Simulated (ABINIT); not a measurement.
TiTeSe

```yaml
crystal:
  lattice:
    - [1.84256, -3.19141, 0.00000]
    - [1.84256, 3.19141, 0.00000]
    - [0.00000, 0.00000, 6.63475]
  atoms:
    - { symbol: Te, position: [0.33555, 0.67462, 0.24812] }
    - { symbol: Se, position: [0.68017, 0.32357, 0.76256] }
    - { symbol: Ti, position: [0.01761, 0.01716, 0.98242] }
```

Space group P1; a cell that goes back to a database of computed crystals (as listed there, or changed since), not necessarily the ambient phase; not relaxed (largest force 0.8 eV/Å); computed pressure about −3 GPa in this cell.

The calculation used Kohn-Sham DFT of a periodic cell, PBEsol, PseudoDojo NC SR PBEsol v0.4.1 standard (ABINIT).

In a pseudopotential calculation such maps are meaningful between the atoms, not at the nuclei.

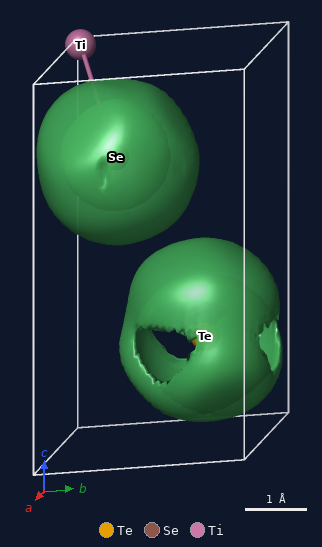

Figure 1. Isosurface of the ELF at 0.6 (green), seen slightly off an axis. Only the valence region is drawn (cores and ρ < 0.01 e/Å³ removed). Sticks mark near contacts.

Describe the localisation domains.

Answer. The ELF exceeds this value in one region wrapped around Se (its valence shell) and one region wrapped around Te (its valence shell), counted in one cell of 3 atoms. Any copies at cell faces, edges or corners count once. Profiles from the grid: Ti–Se (2.52 Å): the ELF is about 0.55 at the midpoint. Ti–Te (2.74 Å): the ELF peaks at about 0.70 in the valence shell of Te, 1.2 Å from its nucleus, and is about 0.60 at the midpoint.

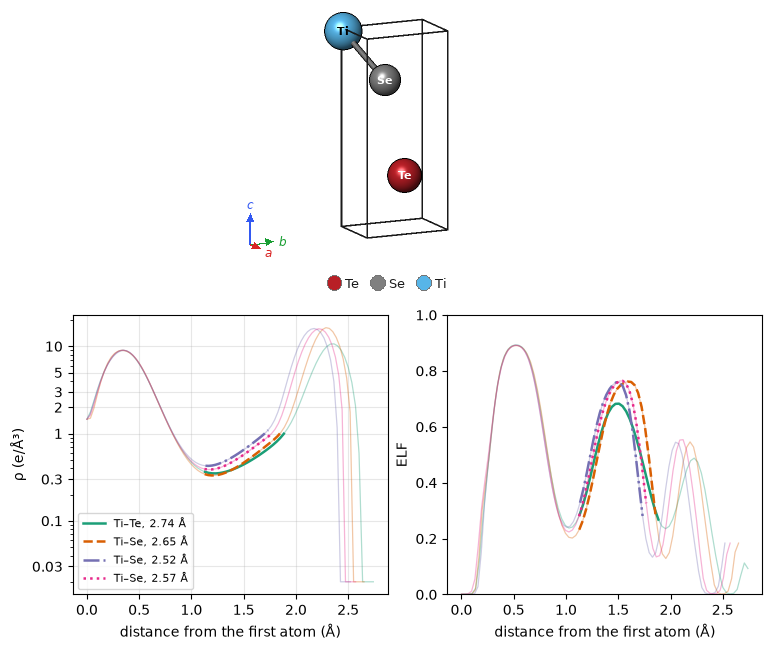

Figure 2. Valence pseudo-density and electron localisation function along straight lines between neighbouring atoms. Thin, pale parts lie inside the atomic spheres. The structure is drawn too.

Compare the contacts.

Answer. Ti–Te (2.74 Å): ρ at the midpoint is about 0.38 e/Å³; the ELF peaks at about 0.70 in the valence shell of Te, 1.2 Å from its nucleus, and is about 0.60 at the midpoint.
Ti–Se (2.65 Å): the density is about 0.36 e/Å³ at the midpoint; the ELF is about 0.55 at the midpoint.
Ti–Se (2.52 Å): ρ at the midpoint is about 0.45 e/Å³; the ELF is about 0.55 at the midpoint.
Ti–Se (2.57 Å): ρ is about 0.41 e/Å³ halfway; the ELF is about 0.55 at the midpoint.

The PBEsol single point behind this (3 atoms in its input) took 34 min on one thread of Intel Xeon Platinum 8259CL (Skylake/Cascade Lake). Launch command: `abinit run.abi > log 2>&1`. The host was shared with other jobs.
